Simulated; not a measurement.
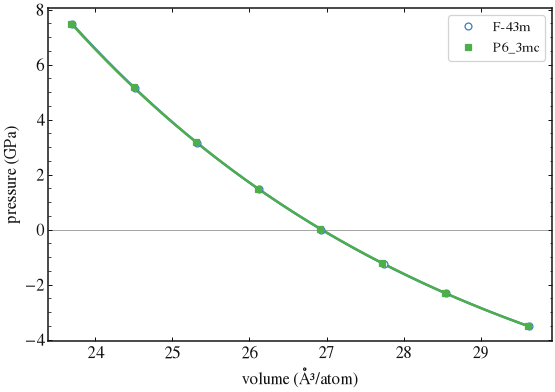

The picture above shows the pressure against volume, with one curve for each structure, for MgSe.

How it was computed, with an electronic-structure code: third-order Birch-Murnaghan fit to density functional energies at scaled volumes of the given relaxed cell, shape and atoms relaxed at each volume (as far as symmetry leaves them free); energies count from the fitted minimum; plane waves with PAW datasets, Γ-centred k mesh. Level: PBE, no spin polarisation.

```csv
setting,value
wave cutoff,420 eV
occupations,Gaussian
smearing width,0.02 eV
```

Settings that differ: F-43m: k mesh 8×8×8; P6_3mc: k mesh 6×6×4.

> For F-43m: what does the pressure do across the range?

It falls from 7.47 GPa at volume 23.701 Å³/atom to −3.52 GPa at 29.626 Å³/atom, and changes sign near 26.9 Å³/atom.

> For P6_3mc: how does the pressure vary with volume?

It falls from 7.49 GPa at volume 23.687 Å³/atom to −3.50 GPa at 29.609 Å³/atom, and changes sign near 26.9 Å³/atom.

Timing: 16 of the runs behind this (inputs of 2 to 4 atoms) took 1.3 to 13 s of wall time each (median 6.2 s), on one thread of AMD EPYC 9B14 (Zen 4). The hosts were shared, so the times are rough. The program was a development build.
